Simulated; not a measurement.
W₈O₂₃ (cell with a defect)

```yaml
crystal:
  lattice:
    - [0.00000, 0.00000, -7.65226]
    - [7.65226, 0.00000, -3.82613]
    - [0.00000, -7.65226, -3.82613]
  atoms:
    - { symbol: W, position: [0.50000, 0.00000, 0.00000] }
    - { symbol: W, position: [0.00000, 0.00000, 0.00000] }
    - { symbol: W, position: [0.25000, 0.00000, 0.50000] }
    - { symbol: W, position: [0.75000, 0.00000, 0.50000] }
    - { symbol: W, position: [0.25000, 0.50000, 0.00000] }
    - { symbol: W, position: [0.75000, 0.50000, 0.00000] }
    - { symbol: W, position: [0.51149, 0.50000, 0.50000] }
    - { symbol: W, position: [0.98851, 0.50000, 0.50000] }
    - { symbol: O, position: [0.75000, 0.50000, 0.50000] }
    - { symbol: O, position: [0.99011, 0.50000, 0.01977] }
    - { symbol: O, position: [0.50989, 0.50000, 0.98023] }
    - { symbol: O, position: [0.99011, 0.01977, 0.50000] }
    - { symbol: O, position: [0.50989, 0.98023, 0.50000] }
    - { symbol: O, position: [0.25000, 0.00000, 0.00000] }
    - { symbol: O, position: [0.75000, 0.00000, 0.00000] }
    - { symbol: O, position: [0.60010, 0.50000, 0.25621] }
    - { symbol: O, position: [0.14369, 0.50000, 0.25621] }
    - { symbol: O, position: [0.35631, 0.50000, 0.74379] }
    - { symbol: O, position: [0.89990, 0.50000, 0.74379] }
    - { symbol: O, position: [0.37423, 0.00000, 0.25155] }
    - { symbol: O, position: [0.87423, 0.00000, 0.25155] }
    - { symbol: O, position: [0.62577, 0.00000, 0.74845] }
    - { symbol: O, position: [0.12577, 0.00000, 0.74845] }
    - { symbol: O, position: [0.37423, 0.25155, 0.00000] }
    - { symbol: O, position: [0.87423, 0.25155, 0.00000] }
    - { symbol: O, position: [0.14369, 0.25621, 0.50000] }
    - { symbol: O, position: [0.60010, 0.25621, 0.50000] }
    - { symbol: O, position: [0.12577, 0.74845, 0.00000] }
    - { symbol: O, position: [0.62577, 0.74845, 0.00000] }
    - { symbol: O, position: [0.35631, 0.74379, 0.50000] }
    - { symbol: O, position: [0.89990, 0.74379, 0.50000] }
```

Method: DFT PBE, scalar-relativistic, plane waves, PAW.

The density is the valence pseudo-density of a PAW calculation; it isn't the true density close to the nuclei.

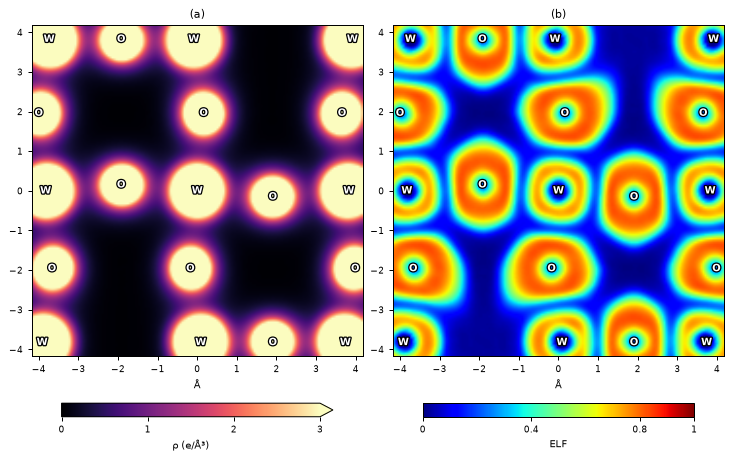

Figure 1. (a) valence pseudo-density; (b) ELF on the (010) plane of the calculation cell.

Read the bonding off the picture.

Answer.
- The plane passes through W and O nuclei.
- W–O (1.83 Å): the density is about 1.3 e/Å³ at the midpoint; the ELF peaks at about 0.80 in the valence shell of O, 0.5 Å from its nucleus, and drops to about 0.30 between the two atoms.
- W–O (1.88 Å): ρ is about 1.2 e/Å³ halfway; the ELF peaks at about 0.80 in the valence shell of O, 0.5 Å from its nucleus, and drops to about 0.25 between the two atoms.
- W–O (1.92 Å): the density is about 1.1 e/Å³ at the midpoint; the ELF peaks at about 0.80 in the valence shell of O, 0.6 Å from its nucleus, and drops to about 0.25 between the two atoms.
- W–O (1.97 Å): ρ is about 0.93 e/Å³ halfway; the ELF peaks at about 0.80 in the valence shell of O, 0.6 Å from its nucleus, and drops to about 0.20 between the two atoms.
- Between the atoms the lowest density in this plane is 0.01 e/Å³.
- The features right at W lie inside the PAW spheres, where the map follows smoothed inner orbitals and isn't to be read closely.

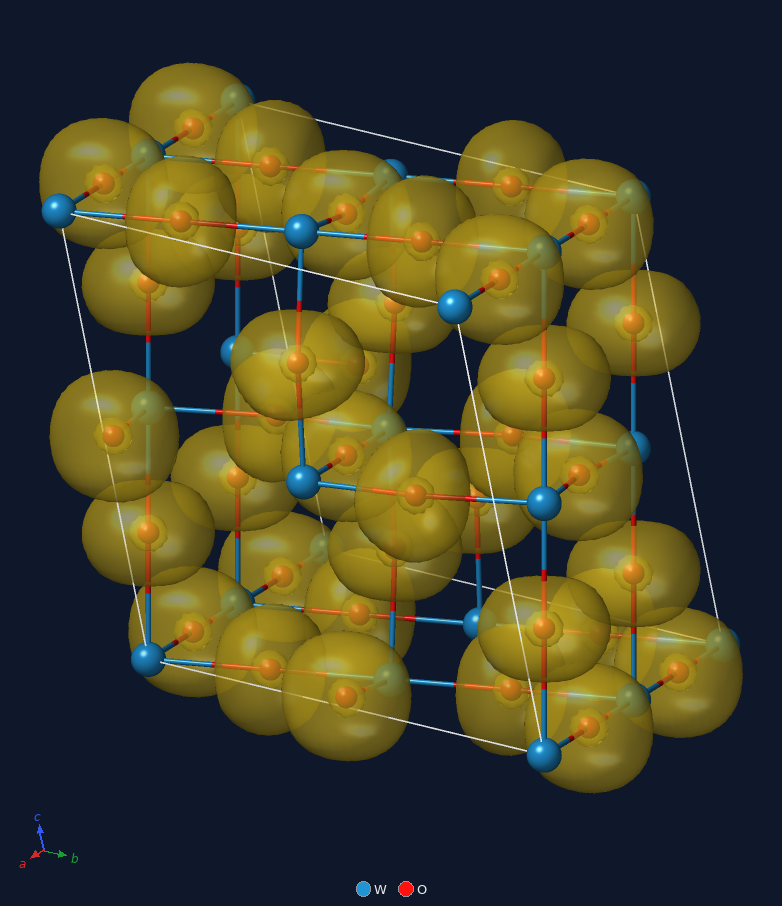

Figure 2. Isosurface of the ELF at 0.6 (yellow), seen slightly off an axis. Only the valence region is drawn (cores and ρ < 0.01 e/Å³ removed). Sticks mark near contacts.

What do the ELF domains correspond to?

Answer. The ELF exceeds this value in 23 regions wrapped around O (the valence shell of each), counted in one cell of 31 atoms. Any copies at cell faces, edges or corners count once.

Does the calculation give a band gap?

Answer. It has no gap at the Fermi level at this level of theory.

The PBE relaxation behind this (31 atoms in its input) took 50 s of wall time on 4 threads of Arm Neoverse V2, with a peak memory of 1.5 GiB. The command was `dft run input.yaml --threads 4 --pin off --max-ram 10240MiB --backend cpu --events-out ev --progress --plain --runs-dir out`. The host was shared, so the time is rough. The program was a development build.
